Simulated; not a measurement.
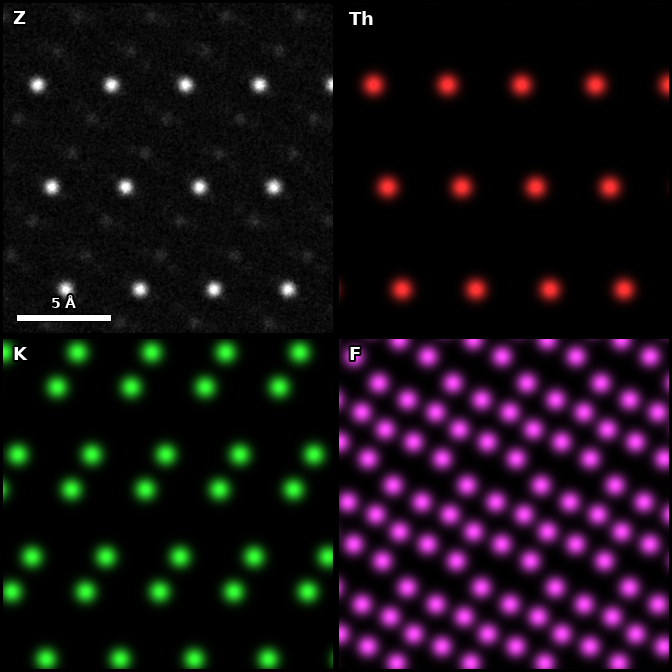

A crystal along [111]. Panel Z: The image is simulated as a sum over atoms of Z^1.7, blurred by a 0.53 Å probe (no channelling). The display is stretched by a gamma of 0.8; percentages refer to the linear signal. Shot noise was added. The other panels are simulated element maps (the number of atoms of one element along the beam, blurred by 0.9 Å; each on its own scale, no channelling).

### Which columns does each element occupy?

The projected cell (3.95 × 5.52 Å, 98°) holds 9 columns: 6 of F, 2 of K and 1 of Th. No column is shared by two of the mapped elements. The brightest columns of the Z-contrast image hold Th.

The crystal is K2ThF6 (Immm, No. 71). Atomic positions: the geometry relaxed at fixed volume with DFT PBEsol, scalar-relativistic, plane waves, PAW.

Time and hardware: the PBEsol fixed-volume relaxation behind this (9 atoms in its input) took 6.9 s (wall time) on 8 threads of Arm Neoverse V1. The host was shared with other jobs. The program was a development build.
